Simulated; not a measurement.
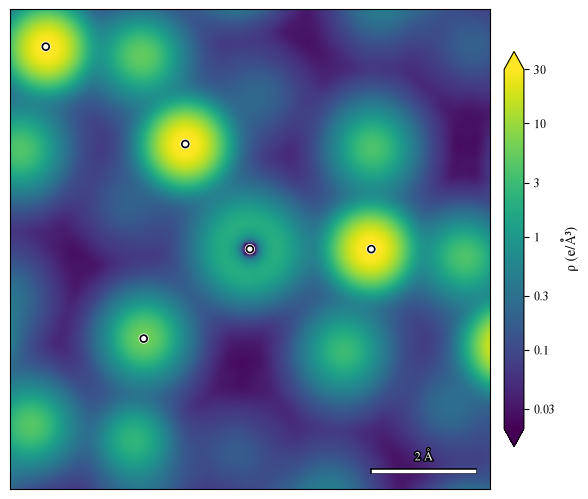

A point defect in HfO2, in a 48-site supercell (relaxed): valence pseudo-density, on a plane through the defect site (centre) and two of its neighbours; periodic copies of the defect may show near the edges. Circles mark nuclei.

Host space group P4_2/mnm; k mesh 2×2×1, Gaussian smearing of 0.05 eV; spin-polarised. The host cell comes from a database of computed structures, not from a measurement. Periodic copies of the defect are only 7.5 Å apart, so its states may overlap. The defect started at one place with small seeded moments; other sites and spin states weren't tried.

Theory: DFT PBE, scalar-relativistic, plane waves, PAW.

### Which defect is it: Cl on an oxygen site, interstitial Li or an oxygen vacancy?

Cl on an oxygen site: the site holds an atom whose density differs from that of its host twins. Counted by group (filled d shells left out), the cell holds 1 valence electron more than the perfect one, and no moment. The electron count is odd, yet no moment remains: both spins share partly filled bands (by smearing, or filled at some k-points only), which isn't shown to be the ground state.

Run times: 3.7 min (neutral defect) and 28 s (perfect supercell), on 4 threads of Arm Neoverse V1 (shared host).
